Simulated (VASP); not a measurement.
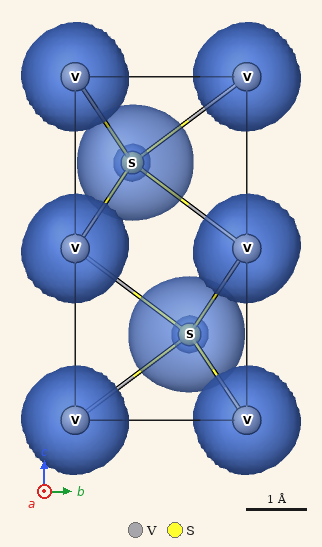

Figure 1: VS. Isosurface of the valence electron density at 0.6 e/Å³ (blue), seen along the a axis. Sticks mark near contacts.

Space group P6₃/mmc; computed pressure about 11 GPa in this cell; spin-polarised.

Method: Kohn-Sham DFT of a periodic cell, HSE06, VASP PAW PBE potentials, recommended (VASP 6.6.1).

The density is the valence pseudo-density of a PAW calculation; it isn't the true density close to the nuclei.

**Which contacts does the surface bridge?**

At this value the density breaks into separate islands; it holds about 70 % of the electrons treated as valence. It bridges none of the near contacts. It is pinched off along the shortest V–S (2.41 Å) contacts. On the grid the lowest density along these lines, outside the cores, is 0.38 e/Å³ (V–S, 2.41 Å).

The HSE06 single point behind this (4 atoms in its input) took 28 min (wall time) on one MPI rank of Intel Xeon 6975P-C (Granite Rapids). Launch command: `mpirun -np 1 vasp_std > vasp.out`. The host was shared with other jobs, which can slow a run.
